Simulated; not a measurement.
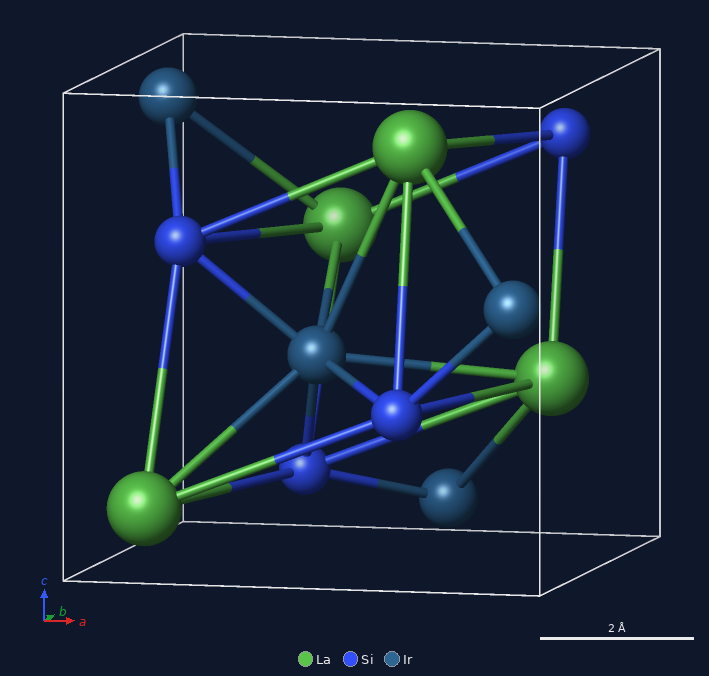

View slightly off an axis, drawn as a ball-and-stick model. The parallelepiped is the conventional unit cell.

LaSiIr, space group P2_13 (No. 198), a = 6.430 Å, b = 6.430 Å, c = 6.430 Å, α = 90.00°, β = 90.00°, γ = 90.00°. Origin of the cell: a structure as deposited in the Crystallography Open Database. Earlier steps of the study may have refined or changed the cell and positions. An electronic-structure calculation with the program was run on it.

This one geometry was computed with an electronic-structure code (DFT, plane waves, PAW) at four levels of theory: PBEsol, r2SCAN, PBE with spin-orbit coupling and LDA.

**Which level gives the highest pressure at this volume, and what does that say about its equilibrium volume?**

Highest: PBE with spin-orbit coupling (-0.1 GPa), which points to the largest equilibrium volume. Lowest, with the smallest volume: LDA (-6.3 GPa). Levels within 0.5 GPa of each other can't be told apart.

**How does the band gap change with the level of theory?**

All levels give a metal.

**Collect the results in a table.**

| level | cutoff (eV) | k-mesh of the run's cell | gap (eV) | pressure (GPa) |
| --- | --- | --- | --- | --- |
| PBEsol | 420 | 4×4×4 | metal | -3.8 |
| r2SCAN | 500 | 4×4×4 | metal | -1.2 |
| PBE with spin-orbit coupling | 420 | 4×4×4 | metal | -0.1 |
| LDA | 420 | 4×4×4 | metal | -6.3 |

Gaps are taken on the k-mesh or band path of each run.

Wall time of the runs with 12 atoms in the input: PBEsol single point, 8.7 s; LDA single point, 8.8 s; r2SCAN single point, 18 s; PBE single point with spin-orbit coupling, 2.1 min. They ran on 4 threads of Arm Neoverse V1. The times give a sense of scale, and aren't a controlled comparison. The hosts were shared, so the times are rough. The program was a development build.
